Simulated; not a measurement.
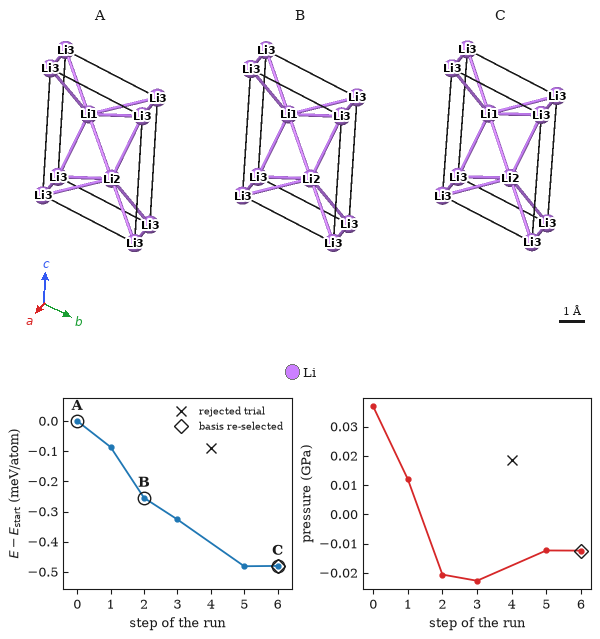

Frames of a relaxation of solid Li (set up in Fm-3m), marked on the history of the run. A ball-and-stick model of the cell of the calculation, seen slightly off an axis.

Case: 0 of 3 Li sites taken by Rb, cell and atoms relaxed.

These are results of DFT PBE+D3(BJ), scalar-relativistic, plane waves, PAW, not measurements.

The input:
```yaml
crystal:
  lattice:
    - [0.0, 2.0884826778, -2.0884826778]
    - [4.1769653556, 0.0, 0.0]
    - [-2.0884826778, -4.1769653556, -2.0884826778]
  atoms:
    - { symbol: Li, position: [0.3333333333, 0.3333333333, 0.6666666667] }
    - { symbol: Li, position: [0.6666666667, 0.6666666667, 0.3333333333] }
    - { symbol: Li, position: [0.0, 0.0, 0.0] }
basis:
  ecutwfc: 420
kpoints:
  mp_grid: { grid: [12, 12, 12] }
hamiltonian:
  xc: pbe
  dispersion: d3bj
scf:
  occupations: { method: gaussian, width: 0.1 }
output:
  forces: true
  stress: true
  eigenvalues: true
  write_density: true
  write_potential: true
  elf: true
  volumetric_format: npy
relax:
  adjacent_minimum: "off"
  f_tol: 0.015
  max_steps: 60
  cell: { stress_tol: 0.15 }
```

Run as
```bash
dft run input.yaml --threads 1 --pin off --max-ram 2560MiB --backend cpu --events-out ev --progress --plain --runs-dir out
```

> Describe the path.

After 4 accepted moves (6 points after the start) the energy has fallen by 0.5 meV per atom. All forces vanish by symmetry, so only the cell relaxes. The pressure goes from 0.04 to −0.01 GPa. The line search rejected the trial step at point 4 of the run, counted from 0. The SCF was repeated once at an unchanged geometry on a basis and grid sized afresh for the cell, which shifted the energy by less than 0.05 meV per atom at most. The atoms keep their places relative to the cell (all moves are under 0.005 Å). The volume changes by +0.2 %, with a 2.954 → 3.011 Å (+1.9 %), b 4.177 → 4.066 Å (−2.7 %), c 5.116 → 5.141 Å (+0.5 %), α 114.1° → 113.3°, β 106.8° → 107.0°. Near-neighbour distances that change, for instance: Li1–Li1 2.954 → 3.011 Å, Li1–Li2 2.954 → 2.984 Å, Li1–Li2 (another image) 2.954 → 2.937 Å. The space group (tolerance 0.01 Å) goes from Fm-3m (No. 225) to Immm (No. 71). Energy changes below include the shifts from bases selected anew. From step 0 to 2: volume +0.3 %, energy −0.3 meV per atom. From step 2 to 6: energy −0.2 meV per atom.

| step | E − E(0), meV/atom | pressure, GPa | volume, Å³/atom | note |
| --- | --- | --- | --- | --- |
| 0 | 0.00 | 0.04 | 18.219 |  |
| 1 | -0.09 | 0.01 | 18.246 |  |
| 2 | -0.25 | -0.02 | 18.274 |  |
| 3 | -0.33 | -0.02 | 18.274 |  |
| 4 | -0.09 | 0.02 | 18.229 | rejected |
| 5 | -0.48 | -0.01 | 18.261 |  |
| 6 | -0.48 | -0.01 | 18.261 | same geometry, new basis |

Timing: the PBE+D3(BJ) cell relaxation behind this (3 atoms in its input) took 29 s (wall time) on one thread of Intel Xeon 6975P-C (Granite Rapids), with a peak memory of 0.47 GiB. The host was shared, so the time is rough. The program was a development build.
